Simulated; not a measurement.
# Geometry relaxation of W (part 3 of 3)

Continued. System: W (slab, 16 atoms in the cell). Method: DFT PBE+D3(BJ), scalar-relativistic, plane waves, PAW, no spin polarisation; cutoff 420 eV, 6×6×1 k-mesh, Gaussian smearing of 0.1 eV. The structure derives from an entry of the Crystallography Open Database. The input holds or restrains some coordinates. It belongs to a series of runs on one base structure; here: clean slab, lower half held.

Geometry of the input (Å; fractional positions):
```
5.4722  0.0000  0.0000
-1.8241  5.1592  0.0000
0.0000  0.0000  23.7020
W  0.2500  0.2500  0.3586
W  0.2500  0.7500  0.3586
W  0.7500  0.2500  0.3586
W  0.7500  0.7500  0.3586
W  0.5000  0.5000  0.4529
W  0.5000  0.0000  0.4529
W  -0.0000  0.5000  0.4529
W  0.0000  0.0000  0.4529
W  0.7500  0.7500  0.5471
W  0.7500  0.2500  0.5471
W  0.2500  0.7500  0.5471
W  0.2500  0.2500  0.5471
W  0.0000  0.0000  0.6414
W  -0.0000  0.5000  0.6414
W  0.5000  0.0000  0.6414
W  0.5000  0.5000  0.6414
```

Output, continued
```
  k-point 12: bands = ["-68.4105", "-68.4105", "-68.3754", "-68.3754", "-68.3533", "-68.3533", "-68.3515", "-68.3515", "-68.2625", "-68.2625", "-68.2612", "-68.2612", "-68.2271", "-68.2271", "-68.2256", "-68.2256", "-33.1048", "-33.1048", "-33.0888", "-33.0888", "-33.0688", "-33.0688", "-32.8764", "-32.8764", "-32.8335", "-32.8335", "-32.7775", "-32.7775", "-32.7359", "-32.7359", "-32.7277", "-32.7277", "-32.7124", "-32.7124", "-32.6384", "-32.6384", "-32.6176", "-32.6176", "-32.5294", "-32.5294", "-32.4879", "-32.4879", "-32.4826", "-32.4826", "-32.4473", "-32.4473", "-32.4408", "-32.4408", "-32.4332", "-32.4332", "-32.4099", "-32.4099", "-32.3878", "-32.3878", "-32.2858", "-32.2858", "-32.2599", "-32.2599", "-32.2326", "-32.2326", "-32.2282", "-32.2282", "-32.1554", "-32.1554", "-1.1061", "-1.1061", "0.2024", "0.2024", "0.5176", "0.5176", "1.0437", "1.0437", "1.1017", "1.1017", "1.3013", "1.3013", "1.7999", "1.7999", "2.2733", "2.2733", "2.4243", "2.4243", "2.4637", "2.4637", "2.6926", "2.6926", "2.7142", "2.7142", "2.9913", "2.9913", "3.3955", "3.3955", "3.4880", "3.4880", "3.5349", "3.5349", "3.8833", "3.8833", "3.9644", "3.9644", "4.3270", "4.3270", "4.5481", "4.5481", "4.6251", "4.6251", "4.7658", "4.7658", "4.7840", "4.7840", "4.8972", "4.8972", "5.0234", "5.0234", "5.2761", "5.2761", "5.7350", "5.7350", "6.0411", "6.0411", "6.2291", "6.2291", "6.3114", "6.3114", "6.5576", "6.5576", "6.6508", "6.6508", "6.9108", "6.9108", "7.0863", "7.0863", "7.7870", "7.7870", "7.9928"]
--- Relaxed structure (5 steps of the walk, 4 accepted, 0 SCFs on fresh bases) ---
  F+E_penalty+E_count = -166153.66240777 eV   max|allowed force component| = 8.533e-3 eV/Å
  atoms:
    - { symbol: W, position: [0.24999999999999994, 0.24999999999999997, 0.3586188239] }
    - { symbol: W, position: [0.24999999999999994, 0.7499999999999999, 0.3586188239] }
    - { symbol: W, position: [0.7499999999999999, 0.24999999999999997, 0.3586188239] }
    - { symbol: W, position: [0.7499999999999998, 0.7499999999999999, 0.3586188239] }
    - { symbol: W, position: [0.4999999999999999, 0.49999999999999994, 0.4528729413] }
    - { symbol: W, position: [0.49999999999999994, -2.524354896707238e-29, 0.4528729413] }
    - { symbol: W, position: [0.0, 0.49999999999999994, 0.4528729413] }
    - { symbol: W, position: [0.0, 0.0, 0.4528729413] }
    - { symbol: W, position: [0.7499999999999998, 0.7499999999999999, 0.5476361023758877] }
    - { symbol: W, position: [0.7499999999999999, 0.24999999999999997, 0.5476361023758877] }
    - { symbol: W, position: [0.24999999999999994, 0.7499999999999999, 0.5476361023758877] }
    - { symbol: W, position: [0.24999999999999994, 0.24999999999999997, 0.5476361023758877] }
    - { symbol: W, position: [-4.77713635302882e-19, -1.4270557849877768e-31, 0.6393943339744942] }
    - { symbol: W, position: [0.0, 0.49999999999999994, 0.6393943339744942] }
    - { symbol: W, position: [0.49999999999999994, -2.524354896707238e-29, 0.6393943339744942] }
    - { symbol: W, position: [0.4999999999999999, 0.49999999999999994, 0.6393943339744942] }
```

Trajectory as extended XYZ (Å, eV, eV/Å), 5 frames, from step=1 to step=5
```
16
Lattice="5.4722 0.0000 0.0000 -1.8241 5.1592 0.0000 0.0000 0.0000 23.7020" Properties=species:S:1:pos:R:3:forces:R:3 step=1 energy=-166153.59892
W     0.9120    1.2898    8.5000    0.0000   0.0000   0.5172
W     0.0000    3.8694    8.5000    0.0000   0.0000   0.5172
W     3.6481    1.2898    8.5000    0.0000   0.0000   0.5172
W     2.7361    3.8694    8.5000    0.0000   0.0000   0.5172
W     1.8241    2.5796   10.7340    0.0000   0.0000  -0.5881
W     2.7361    0.0000   10.7340    0.0000   0.0000  -0.5881
W    -0.9120    2.5796   10.7340    0.0000   0.0000  -0.5881
W     0.0000    0.0000   10.7340    0.0000   0.0000  -0.5881
W     2.7361    3.8694   12.9680    0.0000   0.0000   0.5881
W     3.6481    1.2898   12.9680    0.0000   0.0000   0.5881
W     0.0000    3.8694   12.9680    0.0000   0.0000   0.5881
W     0.9120    1.2898   12.9680    0.0000   0.0000   0.5881
W     0.0000    0.0000   15.2020    0.0000   0.0000  -0.5172
W    -0.9120    2.5796   15.2020    0.0000   0.0000  -0.5172
W     2.7361    0.0000   15.2020    0.0000   0.0000  -0.5172
W     1.8241    2.5796   15.2020    0.0000   0.0000  -0.5172
16
Lattice="5.4722 0.0000 0.0000 -1.8241 5.1592 0.0000 0.0000 0.0000 23.7020" Properties=species:S:1:pos:R:3:forces:R:3 step=2 energy=-166153.30094 accepted=F
W     0.9120    1.2898    8.5000    0.0000   0.0000   0.4693
W     0.0000    3.8694    8.5000    0.0000   0.0000   0.4693
W     3.6481    1.2898    8.5000    0.0000   0.0000   0.4693
W     2.7361    3.8694    8.5000    0.0000   0.0000   0.4693
W     1.8241    2.5796   10.7340    0.0000   0.0000  -0.3973
W     2.7361    0.0000   10.7340    0.0000   0.0000  -0.3973
W    -0.9120    2.5796   10.7340    0.0000   0.0000  -0.3973
W     0.0000    0.0000   10.7340    0.0000   0.0000  -0.3973
W     2.7361    3.8694   12.9993    0.0000   0.0000  -1.5115
W     3.6481    1.2898   12.9993    0.0000   0.0000  -1.5115
W     0.0000    3.8694   12.9993    0.0000   0.0000  -1.5115
W     0.9120    1.2898   12.9993    0.0000   0.0000  -1.5115
W     0.0000    0.0000   15.0452    0.0000   0.0000   1.4398
W    -0.9120    2.5796   15.0452    0.0000   0.0000   1.4398
W     2.7361    0.0000   15.0452    0.0000   0.0000   1.4398
W     1.8241    2.5796   15.0452    0.0000   0.0000   1.4398
16
Lattice="5.4722 0.0000 0.0000 -1.8241 5.1592 0.0000 0.0000 0.0000 23.7020" Properties=species:S:1:pos:R:3:forces:R:3 step=3 energy=-166153.65683
W     0.9120    1.2898    8.5000    0.0000   0.0000   0.4966
W     0.0000    3.8694    8.5000    0.0000   0.0000   0.4966
W     3.6481    1.2898    8.5000    0.0000   0.0000   0.4966
W     2.7361    3.8694    8.5000    0.0000   0.0000   0.4966
W     1.8241    2.5796   10.7340    0.0000   0.0000  -0.4930
W     2.7361    0.0000   10.7340    0.0000   0.0000  -0.4930
W    -0.9120    2.5796   10.7340    0.0000   0.0000  -0.4930
W     0.0000    0.0000   10.7340    0.0000   0.0000  -0.4930
W     2.7361    3.8694   12.9818    0.0000   0.0000  -0.1700
W     3.6481    1.2898   12.9818    0.0000   0.0000  -0.1700
W     0.0000    3.8694   12.9818    0.0000   0.0000  -0.1700
W     0.9120    1.2898   12.9818    0.0000   0.0000  -0.1700
W     0.0000    0.0000   15.1407    0.0000   0.0000   0.1663
W    -0.9120    2.5796   15.1407    0.0000   0.0000   0.1663
W     2.7361    0.0000   15.1407    0.0000   0.0000   0.1663
W     1.8241    2.5796   15.1407    0.0000   0.0000   0.1663
16
Lattice="5.4722 0.0000 0.0000 -1.8241 5.1592 0.0000 0.0000 0.0000 23.7020" Properties=species:S:1:pos:R:3:forces:R:3 step=4 energy=-166153.66241
W     0.9120    1.2898    8.5000    0.0000   0.0000   0.5018
W     0.0000    3.8694    8.5000    0.0000   0.0000   0.5018
W     3.6481    1.2898    8.5000    0.0000   0.0000   0.5018
W     2.7361    3.8694    8.5000    0.0000   0.0000   0.5018
W     1.8241    2.5796   10.7340    0.0000   0.0000  -0.5020
W     2.7361    0.0000   10.7340    0.0000   0.0000  -0.5020
W    -0.9120    2.5796   10.7340    0.0000   0.0000  -0.5020
W     0.0000    0.0000   10.7340    0.0000   0.0000  -0.5020
W     2.7361    3.8694   12.9801    0.0000   0.0000  -0.0082
W     3.6481    1.2898   12.9801    0.0000   0.0000  -0.0082
W     0.0000    3.8694   12.9801    0.0000   0.0000  -0.0082
W     0.9120    1.2898   12.9801    0.0000   0.0000  -0.0082
W     0.0000    0.0000   15.1550    0.0000   0.0000   0.0084
W    -0.9120    2.5796   15.1550    0.0000   0.0000   0.0084
W     2.7361    0.0000   15.1550    0.0000   0.0000   0.0084
W     1.8241    2.5796   15.1550    0.0000   0.0000   0.0084
16
Lattice="5.4722 0.0000 0.0000 -1.8241 5.1592 0.0000 0.0000 0.0000 23.7020" Properties=species:S:1:pos:R:3:forces:R:3 step=5 energy=-166153.66241
W     0.9120    1.2898    8.5000    0.0000   0.0000   0.5016
W     0.0000    3.8694    8.5000    0.0000   0.0000   0.5016
W     3.6481    1.2898    8.5000    0.0000   0.0000   0.5016
W     2.7361    3.8694    8.5000    0.0000   0.0000   0.5016
W     1.8241    2.5796   10.7340    0.0000   0.0000  -0.5018
W     2.7361    0.0000   10.7340    0.0000   0.0000  -0.5018
W    -0.9120    2.5796   10.7340    0.0000   0.0000  -0.5018
W     0.0000    0.0000   10.7340    0.0000   0.0000  -0.5018
W     2.7361    3.8694   12.9801    0.0000   0.0000  -0.0083
W     3.6481    1.2898   12.9801    0.0000   0.0000  -0.0083
W     0.0000    3.8694   12.9801    0.0000   0.0000  -0.0083
W     0.9120    1.2898   12.9801    0.0000   0.0000  -0.0083
W     0.0000    0.0000   15.1550    0.0000   0.0000   0.0085
W    -0.9120    2.5796   15.1550    0.0000   0.0000   0.0085
W     2.7361    0.0000   15.1550    0.0000   0.0000   0.0085
W     1.8241    2.5796   15.1550    0.0000   0.0000   0.0085
```

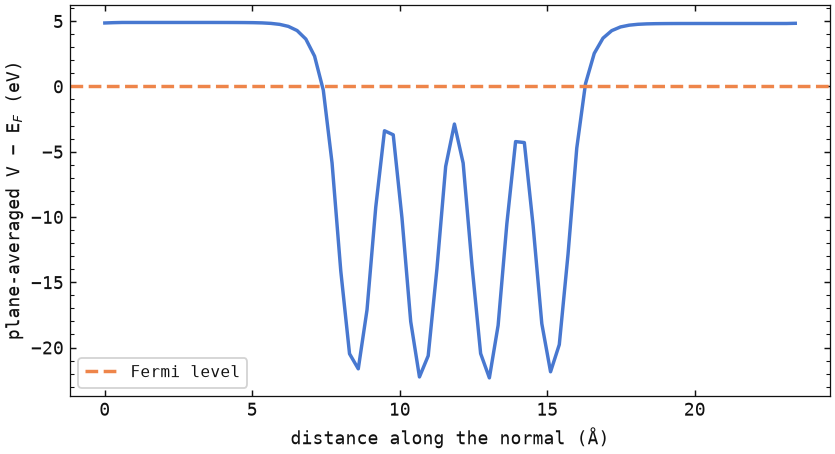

**Figure 1.** Plane average of the electrostatic potential energy of an electron across the cell, from the Fermi level. The vacuum level lies 4.82 eV above the Fermi level on the upper side and 4.90 eV on the lower.

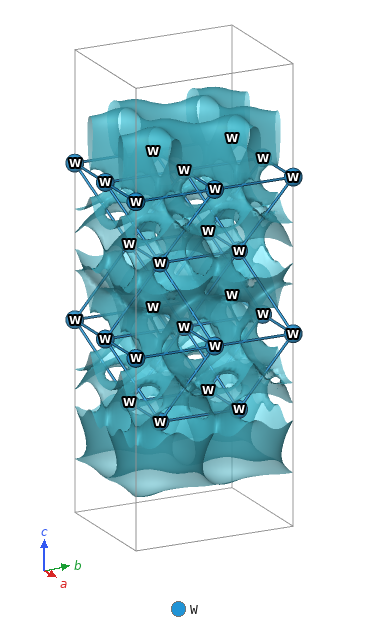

**Figure 2.** Isosurface of the electron localisation function at 0.4 (cyan), seen slightly off an axis. Core shells and regions of very low density are left out. Sticks mark near contacts. The ELF exceeds this value in sheets that run through the cell in two directions, counted in one cell of 16 atoms. The fields are those of the smooth PAW valence density.

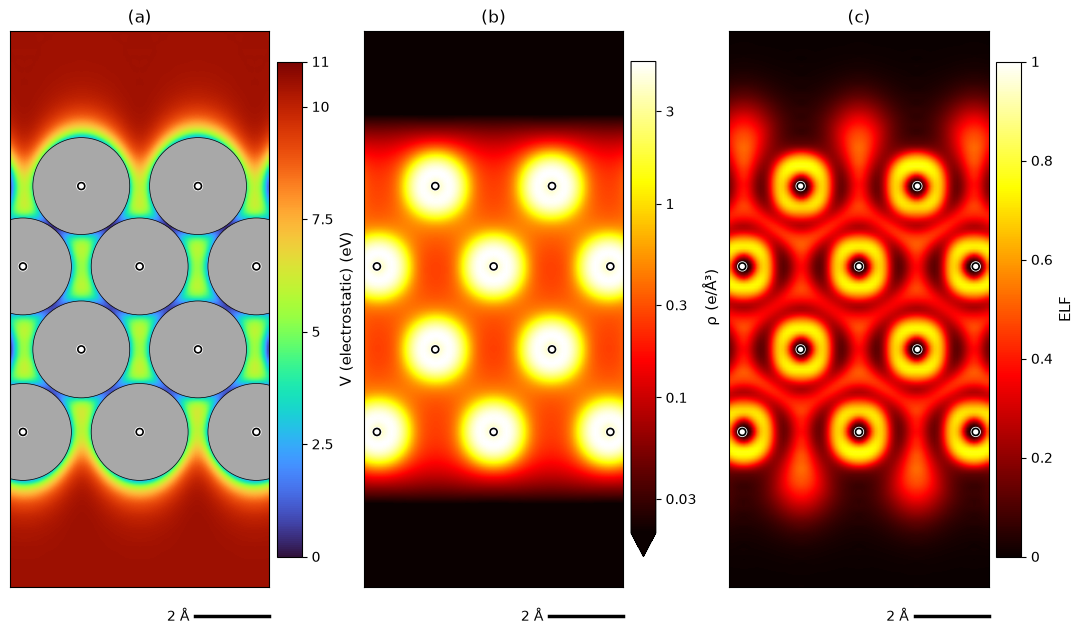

**Figure 3.** (a) electrostatic potential energy of an electron; (b) valence charge density (pseudo); (c) ELF on the (11̄0) plane of the calculation cell, a cut from vacuum to vacuum. Circles mark the nuclei in the plane (W). Grey discs, where drawn, cover atomic cores. W–W (2.69 Å): ρ is about 0.47 e/Å³ halfway; the ELF is about 0.40 at the midpoint, which marks metallic bonding. W–W (2.74 Å): the density is about 0.43 e/Å³ at the midpoint; the ELF is about 0.40 at the midpoint, which marks nearly free electrons, as in a simple metal. The density dies away to nearly zero in the vacuum. The strong features right at W lie inside the PAW spheres (semicore, d or f shells) and say nothing about bonding.

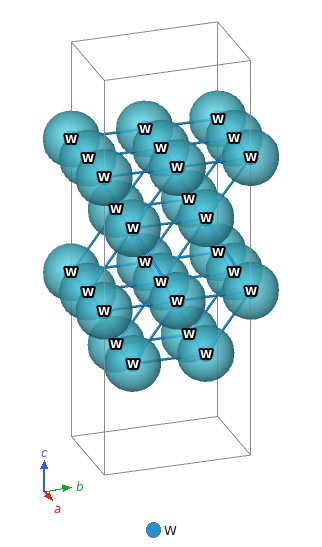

**Figure 4.** Isosurface of the valence electron density at 1 e/Å³ (cyan), seen slightly off an axis. Sticks mark near contacts. At this value the density breaks into separate islands; it holds about 65 % of the electrons treated as valence (semicore included). It is pinched off along the W–W (2.69 Å) and W–W (2.74 Å) contacts. On the grid the lowest density along these lines, outside the cores, is 0.47 e/Å³ (W–W, 2.69 Å) and 0.43 e/Å³ (W–W, 2.74 Å).

Key numbers

```csv
quantity,value
outcome,converged under the restraints of the input
electrons treated,224
free energy,−166153.6624 eV
"work function, top face",4.82 eV
"work function, bottom face",4.90 eV
Fermi energy,5.647 eV
gap on the k-point mesh,none (metallic)
final volume,669.16 Å³
work function (upper face),4.82 eV
"largest force (length of the vector) at the end, held atoms and coordinates included",0.502 eV/Å
hardware,"2 threads of Intel Xeon @ 2.50GHz (Skylake/Cascade Lake), 32 GiB of memory available, shared host"
wall time,4.4 min (CPU time 8.8 min)
peak memory,1.7 GiB
```

Warnings of the run: the exchange-correlation potential is rough where the density is thin. Spin–orbit coupling is left out, which matters for W.
